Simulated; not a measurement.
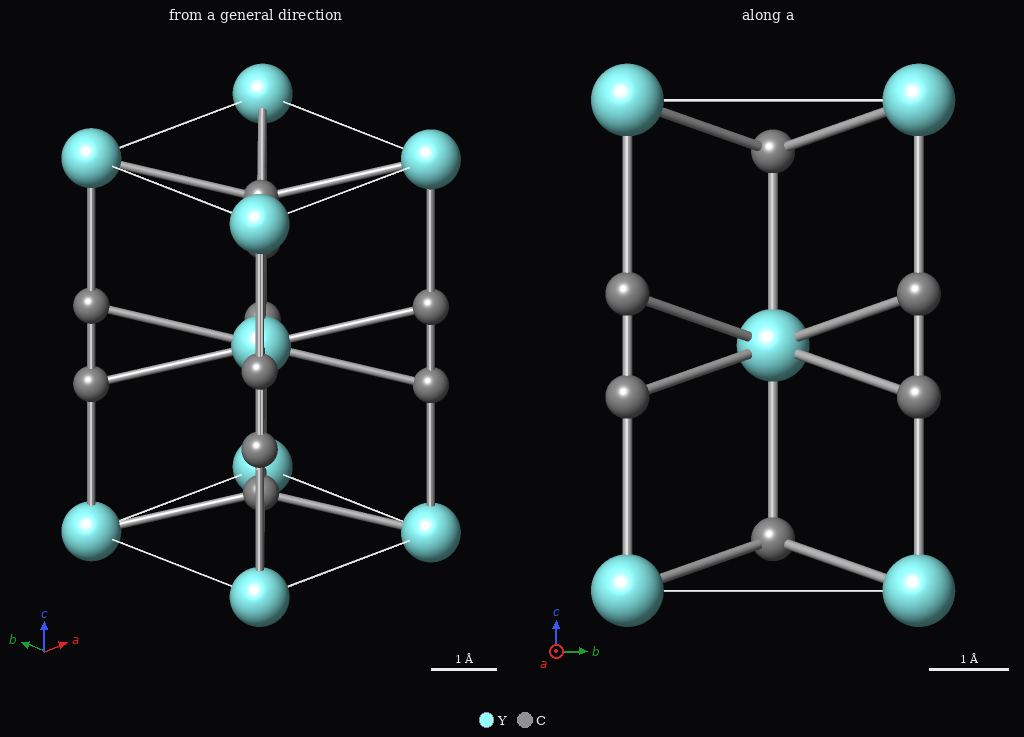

View from a general direction and along the a axis, drawn as a ball-and-stick model. The conventional unit cell is outlined; an atom on or near a face, edge or corner is repeated at each equivalent position.

Cell constants: a = 3.715 Å, b = 3.715 Å, c = 6.252 Å, α = 90.00°, β = 90.00°, γ = 90.00°.

A stick is drawn for C–C up to 1.76 Å, C–Y up to 3.11 Å (cut-off distances).

What is the chemical formula?

Answer. YC2. The cell holds 2 Y, 4 C, counting shared atoms by their share.

Which space group does it belong to?

Answer. I4/mmm (No. 139), with Y on 2a and C on 4e.

What is Y bonded to?

Answer. Ten C at about 2.5 to 2.7 Å.

Is the bonded network molecular, chain-like, layered or three-dimensional?

Answer. The bonds build a three-dimensional framework.

Provenance: a structure as deposited in the Crystallography Open Database. The cell was then strained or its atoms displaced on purpose. It went into a calculation with the program.

At this level of theory the cell isn't at rest (stretched, at -4 GPa), so its distances can differ from those at equilibrium, the more so the softer the solid.

The PBE single point behind this (3 atoms in its input) needed 29 s (wall time) on one thread (processor not recorded). Command: `dft run input.yaml --threads 1 --pin off --max-ram 1331MiB --backend cpu --events-out ev --progress --plain --runs-dir out`. The program was a development build.
